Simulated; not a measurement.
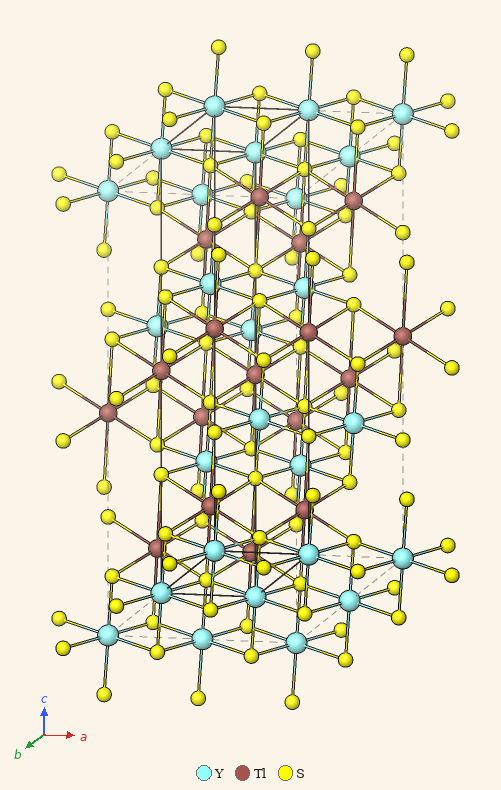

The crystal in a ball-and-stick representation, seen from a general direction. The solid box is one conventional unit cell, and 2×2×1 cells are shown. Some neighbours outside the box are added.

YTlS₂, space group R-3m (No. 166), a = 3.98 Å, b = 3.98 Å, c = 22.30 Å, α = 90.00°, β = 90.00°, γ = 120.00°.

The numbers come from DFT PBE+D3(BJ), scalar-relativistic, plane waves, PAW, using an energy cutoff of 420 eV, k-points about 0.20 Å⁻¹ apart, Gaussian smearing of 0.02 eV, no spin polarisation.

**What is the electronic character?**

A semiconductor at this level, with a gap of 1.48 eV, indirect; the smallest direct gap is 2.48 eV.

**State the hydrostatic pressure.**

The computed pressure is 0.0 GPa, close to zero.

Its origin is a structure listed in the Materials Project. Earlier steps of the study may have refined or changed the cell and positions. It went into a calculation with the program.

The PBE+D3(BJ) single point behind this (4 atoms in its input) took 65 s of wall time on one thread (processor not recorded). The command was `dft run input.yaml --threads 1 --pin off --max-ram 2560MiB --backend cpu --events-out ev --progress --plain --runs-dir out`. The program was a development build.
